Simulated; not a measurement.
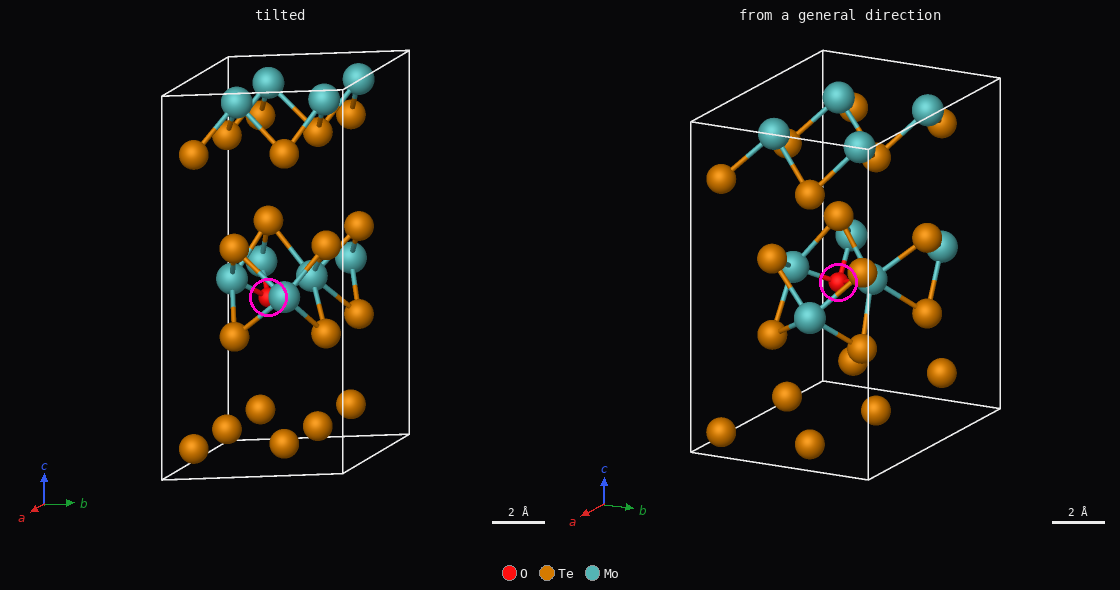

The crystal in a ball-and-stick representation, seen slightly off an axis and from a general direction. The frame is the supercell; atoms at its boundary are shown with their periodic copies. The host is Te2Mo, in a cell of 24 sites, and the cell carries a charge of -1. A ring marks the defect's site.

**What imperfection does the supercell contain?**

Oxygen on a tellurium site (a substitutional impurity). It is bonded to three Mo in a trigonal pyramidal arrangement at about 2.1 Å. Some metal-metal contacts may not be counted.

Computational set-up: DFT PBE, scalar-relativistic, plane waves, PAW, a cutoff energy of 420 eV, a 2×2×2 sampling of the Brillouin zone, Gaussian smearing of 0.01 eV, collinear spins.

**Is there a net spin in the supercell?**

Yes, a net moment of 0.3 μB per cell in this solution.

The atoms were relaxed in the host's cell with the program, DFT PBE, scalar-relativistic, plane waves, PAW.

Time and hardware: the PBE relaxation behind this (24 atoms in its input) took 9.4 min on 4 threads of Intel Xeon Platinum 8488C (Sapphire Rapids), with a peak memory of 3.8 GiB. The machine was shared with other jobs. The program was a development build.
